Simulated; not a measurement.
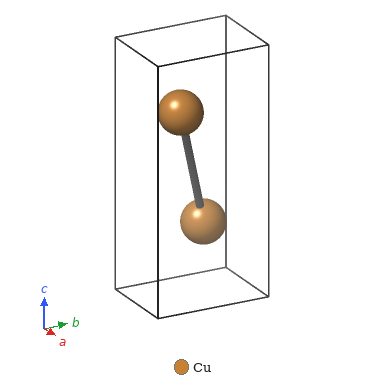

System: Cu, space group P6_3/mmc (No. 194). The picture shows the cell.

The given structure:
```
CELL_PARAMETERS angstrom
2.53410 0.00000 0.00000
-1.26705 2.19459 0.00000
0.00000 0.00000 4.11257
ATOMIC_POSITIONS crystal
Cu 0.33333 0.66667 0.25000
Cu 0.66667 0.33333 0.75000
```

Calculation: biaxial strain in the xy plane and strain along z of a crystal, fractional coordinates fixed, by plane-wave density functional theory with PAW datasets, free energies less that of the undisturbed cell, pressure positive in compression. Level: PBEsol, no spin polarisation.

| setting | value |
| --- | --- |
| wave cutoff | 420 eV |
| k mesh | 24×24×12 |
| occupations | Gaussian |
| smearing width | 0.15 eV |
| k shift | (0, 0, 0) (mesh steps) |
| start | as given |

Predict the map of the energy change and pressure over strain zz and strain xx = yy. The grid: strain zz −0.08, −0.04, 0, 0.04, 0.08 ; strain xx = yy −0.08, −0.04, 0, 0.04, 0.08.

At the origin the energy is lower than all eight neighbouring grid points, so a minimum lies at or close to the given structure. The energy change is least, 0 meV/atom, at strain zz of 0 and strain xx = yy of 0, and largest, 434 meV/atom, at strain zz of −0.08 and strain xx = yy of −0.08. Near the origin the softest direction lies along strain zz, turned by about 20° so that strain xx = yy takes the opposite sign; the curvature across the valley is 3.8 times that along it. The pressure is least, −21.89 GPa, at strain zz of 0.08 and strain xx = yy of 0.08, and largest, 72.87 GPa, at strain zz of −0.08 and strain xx = yy of −0.08.

Energy change (meV/atom); rows strain xx = yy, columns strain zz:
|  | −0.08 | −0.04 | 0 | 0.04 | 0.08 |
| --- | --- | --- | --- | --- | --- |
| −0.08 | 434 | 289 | 209 | 176 | 177 |
| −0.04 | 184 | 83 | 37 | 31 | 53 |
| 0 | 80 | 18 | 0 | 16 | 55 |
| 0.04 | 72 | 43 | 50 | 84 | 137 |
| 0.08 | 125 | 125 | 154 | 203 | 268 |

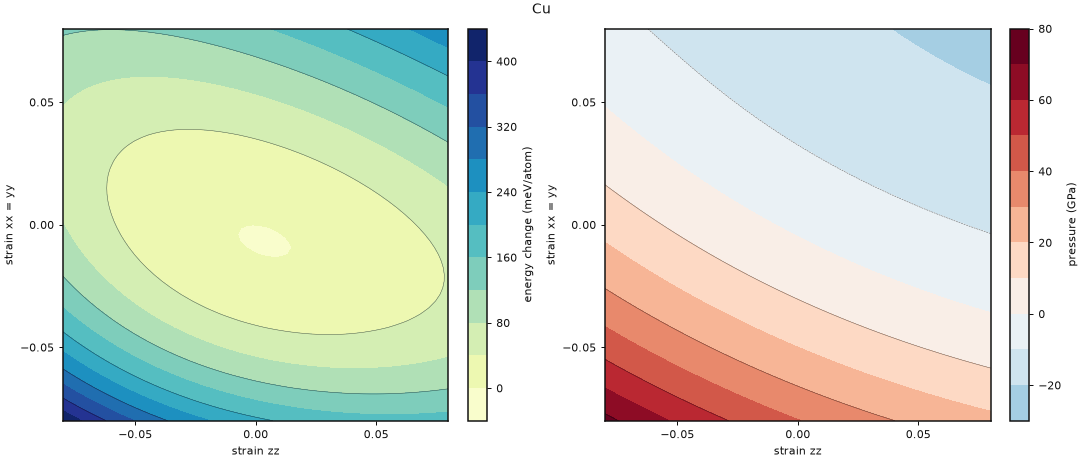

Limits of the calculation: reference crystal is not relaxed.

Time and hardware: 24 of the runs behind this (PBEsol single point; inputs of 2 atoms) took 14 to 27 s of wall time each (median 17 s), on one thread of Arm Neoverse N1. Launch command: `dft run input.yaml --threads 1 --pin off --max-ram 2560MiB --backend cpu --events-out ev --progress --plain --runs-dir out`. The hosts were shared with other jobs. The program was a development build.
